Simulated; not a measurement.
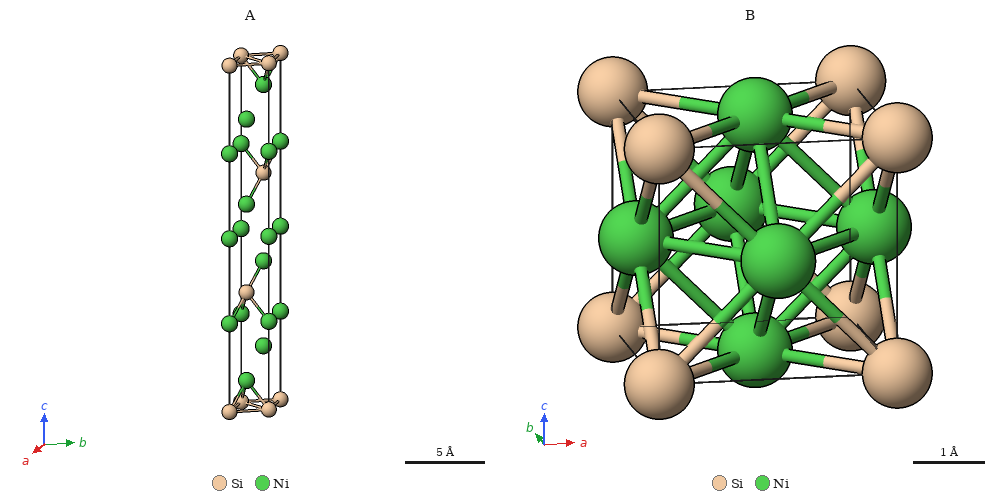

Two structures of SiNi₃, each relaxed (cell and atoms) at zero pressure; conventional cells in solid outline, small ones repeated, each panel with its own scale. Alike in all runs: unnamed code; functional PBEsol; potentials all-electron LAPW, scalar-relativistic; basis error allowed 0.002 eV/atom; occupations fermi-dirac, width 0.05 eV; collinear spin, ferromagnetic start; no spin-orbit coupling.

Question: Name the structure in each panel.

Answer: A: 12 atoms a cell on a rhombohedral (trigonal R) lattice, R-3m; B: Cu₃Au (L1₂) type, Pm-3m.

Question: Rank them by energy, lowest first.

Answer: B, then A (+326 meV/atom), static energies at zero smearing.

Question: Collect the results in a table.

Answer:
| panel | space group | E − E(lowest) (meV/atom) | volume (Å³/atom) | moment (μB/atom) |
| --- | --- | --- | --- | --- |
| B | Pm-3m | 0 | 10.4 | 0.00 |
| A | R-3m | 326 | 10.7 | 0.10 |

The starts are database entries or structure types tried for this composition, and the most stable form need not be among them. Each run keeps the magnetic state that it reached from its start.

Run times: of two timed runs behind this (PBEsol cell relaxation; inputs of 4 atoms), the shorter needed 36 s of wall time and the longer 15 min, on 4 threads of AMD EPYC (Zen 3) or Intel Xeon 6975P-C (Granite Rapids). The hosts were shared, so the times are rough. The program was a development build.
